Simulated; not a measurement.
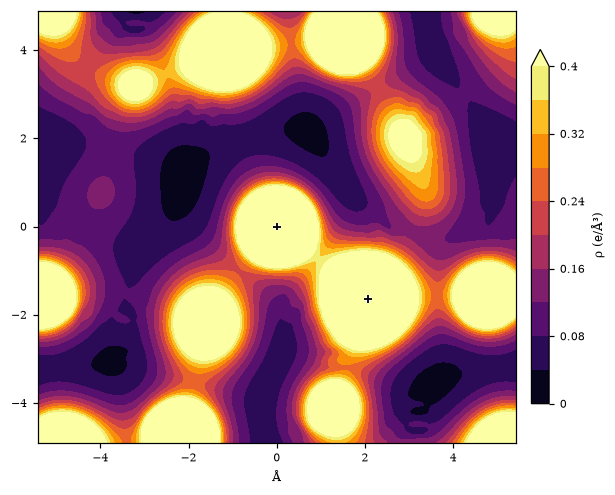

The valence pseudo-density on a plane through atoms (crosses mark nuclei in the plane).

These are results of DFT PBEsol, scalar-relativistic, plane waves, PAW, not measurements.

Candidates:
A. LaS, a = 5.81 Å, b = 5.81 Å, c = 5.81 Å, α = 90.00°, β = 90.00°, γ = 90.00°. Space group Fm-3m; computed without spin polarisation.
B. ZnSb, a = 6.15 Å, b = 7.67 Å, c = 8.06 Å, α = 90.00°, β = 90.00°, γ = 90.00°. Space group Pbca.

Q: Which candidate gave the map?

A: Candidate B: ZnSb on the (111) plane of the conventional cell, which holds Zn and Sb. Zn–Sb (2.65 Å): ρ is about 0.38 e/Å³ halfway.

Of two timed runs behind this (PBEsol cell relaxation), the shorter took 12 s of wall time and the longer 2.8 min, on 1 to 8 threads of Arm Neoverse V1. Shared hosts; development build.
